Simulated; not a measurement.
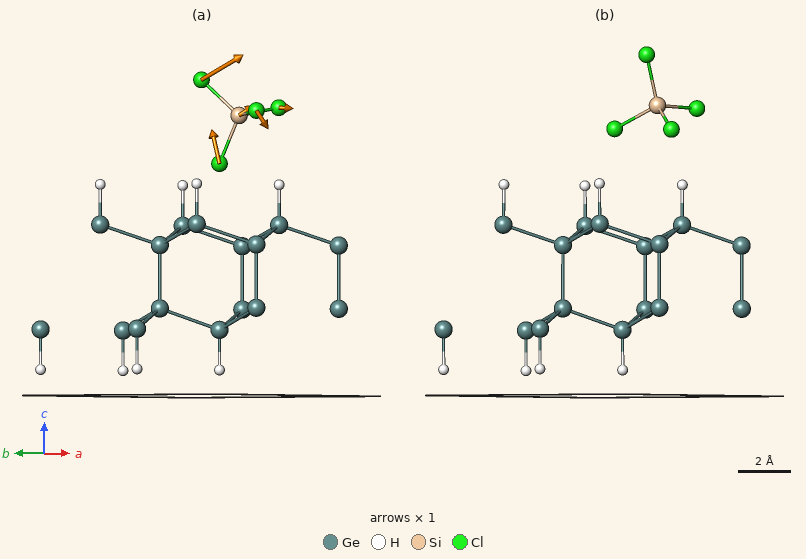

The structure of a slab of composition SiGe16H8Cl4 (cut from the Fd-3m phase) before (left) and after (right) a constrained relaxation, at one scale. The orange arrows give the displacements, at their true length.

The picture is a ball-and-stick view of the cell of the calculation, outlined in the plane, without the vacuum (origin shifted), seen from a free direction.

Case: 1 SiCl4 a cell, tilted, over a hollow H-H-H site. The slab is the (1 1 1) face of Ge with SiCl4 on it. 8 atoms are held fixed.

Computed with DFT PBE+D3(BJ), scalar-relativistic, plane waves, PAW.

The input:
```yaml
crystal:
  lattice:
    - [8.0601468099, 0.0, 0.0]
    - [-4.0300734049, 6.9802918956, 0.0]
    - [0.0, 0.0, 28.414176445]
  atoms:
    - { symbol: Ge, position: [0.6666666667, 0.3333333333, 0.3353959605] }
    - { symbol: Ge, position: [0.6666666667, 0.8333333333, 0.3353959605] }
    - { symbol: Ge, position: [0.1666666667, 0.3333333333, 0.3353959605] }
    - { symbol: Ge, position: [0.1666666667, 0.8333333333, 0.3353959605] }
    - { symbol: Ge, position: [0.5, 0.5, 0.36434754] }
    - { symbol: Ge, position: [0.5, 0.0, 0.36434754] }
    - { symbol: Ge, position: [0.0, 0.5, 0.36434754] }
    - { symbol: Ge, position: [0.0, 0.0, 0.36434754] }
    - { symbol: Ge, position: [0.0, 0.5, 0.4505163811] }
    - { symbol: Ge, position: [0.0, 0.0, 0.4505163811] }
    - { symbol: Ge, position: [0.5, 0.5, 0.4505163811] }
    - { symbol: Ge, position: [0.5, 0.0, 0.4505163811] }
    - { symbol: Ge, position: [0.8333333333, 0.6666666667, 0.478205137] }
    - { symbol: Ge, position: [0.8333333333, 0.1666666667, 0.478205137] }
    - { symbol: Ge, position: [0.3333333333, 0.6666666667, 0.478205137] }
    - { symbol: Ge, position: [0.3333333333, 0.1666666667, 0.478205137] }
    - { symbol: H, position: [0.6666666667, 0.3333333333, 0.2807048102] }
    - { symbol: H, position: [0.6666666667, 0.8333333333, 0.2807048102] }
    - { symbol: H, position: [0.1666666667, 0.3333333333, 0.2807048102] }
    - { symbol: H, position: [0.1666666667, 0.8333333333, 0.2807048102] }
    - { symbol: H, position: [0.8333333333, 0.6666666667, 0.5329480633] }
    - { symbol: H, position: [0.8333333333, 0.1666666667, 0.5329480633] }
    - { symbol: H, position: [0.3333333333, 0.6666666667, 0.5329480633] }
    - { symbol: H, position: [0.3333333333, 0.1666666667, 0.5329480633] }
    - { symbol: Si, position: [0.1678376625, 0.7329819196, 0.6269082034] }
    - { symbol: Cl, position: [-0.0489502185, 0.4578391676, 0.6324441724] }
    - { symbol: Cl, position: [0.1666666667, 0.8333333333, 0.5614549602] }
    - { symbol: Cl, position: [0.4217722254, 0.7438238901, 0.6382194586] }
    - { symbol: Cl, position: [0.1318700598, 0.8969250859, 0.6755177418] }
basis:
  ecutwfc: 420
kpoints:
  mp_grid: { grid: [3, 3, 1] }
hamiltonian:
  xc: pbe
  dispersion: d3bj
scf:
  occupations: { method: gaussian, width: 0.1 }
output:
  forces: true
  eigenvalues: true
  write_density: true
  write_potential: true
  elf: true
  volumetric_format: npy
relax:
  adjacent_minimum: "off"
  f_tol: 0.04
  max_steps: 100
  constraints: [{ sites: [0, 1, 2, 3, 4, 5, 6, 7] }]
efield:
  axis: 3
  dipole_correction: true
  ramp_width: 0.04
```

Launched with:
```bash
dft run input.yaml --threads 4 --pin off --max-ram 10240MiB --backend cpu --events-out ev --progress --plain --runs-dir out
```

### What changed between the two?

The energy falls by 0.454 eV per cell of the calculation in 16 accepted moves (19 points after the start). The largest force component left free by the constraints goes from 0.77 to 0.039 eV/Å. 3 steps only repeated the SCF at the same geometry. The forces were under the threshold at step 9 (counted from 0), but the run went on from there. The largest move is that of Cl29, 2.07 Å at 62° to the normal (+c side). Largest moves by element: Cl 2.07 Å, Si 0.72 Å, H 0.06 Å, Ge 0.02 Å. The lattice vectors keep their values. Among the contacts that change: Ge7–Ge9 2.448 → 2.456 Å, Si25–Cl26 2.030 → 2.038 Å, Ge5–Ge11 2.448 → 2.443 Å. Cost: 18 min on 4 threads of Arm Neoverse V2, on a shared host, peak memory 4.8 GiB.

Limits of the set-up: the periodic images lie only 8.1 Å apart, so the values are limited by the cell's size.
